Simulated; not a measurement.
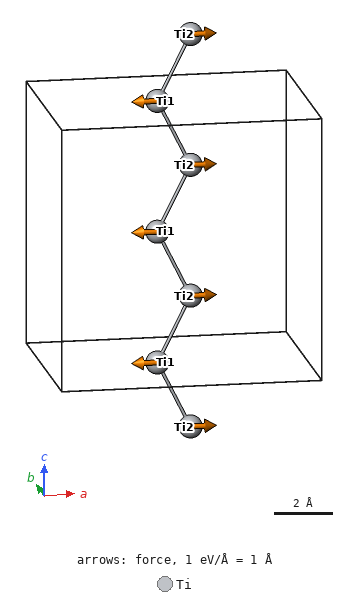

Starting geometry of a wire of composition Ti with the computed forces as orange arrows. The picture is a ball-and-stick view of the 2 repeat of the cell, with the vacuum cut short, seen slightly off an axis.

Case: zigzag chain of atoms.

Computed with DFT PBE, scalar-relativistic, plane waves, PAW.

Input
```yaml
crystal:
  lattice:
    - [10.2, 0.0, 0.0]
    - [0.0, 9.3, 0.0]
    - [0.0, 0.0, 4.6629667116]
  atoms:
    - { symbol: Ti, position: [0.4428558001, 0.5, 0.0], spin: 1.5 }
    - { symbol: Ti, position: [0.5571441999, 0.5, 0.5], spin: 1.5 }
basis:
  ecutwfc: 420
kpoints:
  mp_grid: { grid: [1, 1, 14] }
hamiltonian:
  xc: pbe
scf:
  occupations: { method: gaussian, width: 0.05 }
output:
  forces: true
  stress: true
  eigenvalues: true
  populations: true
  write_density: true
  write_potential: true
  elf: true
  volumetric_format: npy
magnetization:
  spin_polarized: true
relax:
  adjacent_minimum: "off"
  f_tol: 0.01
  max_steps: 45
  cell: { fix: [a, b, alpha, beta, gamma], stress_tol: 0.03 }
```

Command:
```bash
dft run input.yaml --threads 2 --pin off --max-ram 5120MiB --backend cpu --events-out ev --progress --plain --runs-dir out
```

Is this structure relaxed? If not, where do the atoms go?

It isn't relaxed: the largest force vector, on Ti atoms, is 0.94 eV/Å. The atoms end up moving mostly along the starting forces (cosine between the two patterns 1.00). The largest moves relative to the structure's centre, 0.45 Å, are those of Ti1 and Ti2. Along the periodic axis the drawn cell goes c 9.326 → 5.225 Å (−44.0 %). Some distances before and after: Ti1–Ti1 4.663 → 2.613 Å, Ti1–Ti2 2.607 → 2.436 Å. New near contacts form: Ti1–Ti1 (4.66 → 2.61 Å), Ti2–Ti2 (4.66 → 2.61 Å). Bond angles that change, for instance: Ti2–Ti1–Ti2 126.9° → 64.8°. After 13 accepted moves (14 points after the start) the energy has fallen by 2.283 eV per cell of the calculation. The largest force component goes from 0.94 to 0.0042 eV/Å. The SCF was repeated once at an unchanged geometry on a basis and grid sized afresh for the cell, which shifted the energy by 1.7 meV per cell of the calculation at most. The program noted that the starting moments weren't kept. Cost: 94 s on 2 threads of Arm Neoverse V2, with other jobs on the host, peak memory 0.65 GiB.

Limits of the set-up: the k-point mesh may be coarse for a cell with partly filled bands.
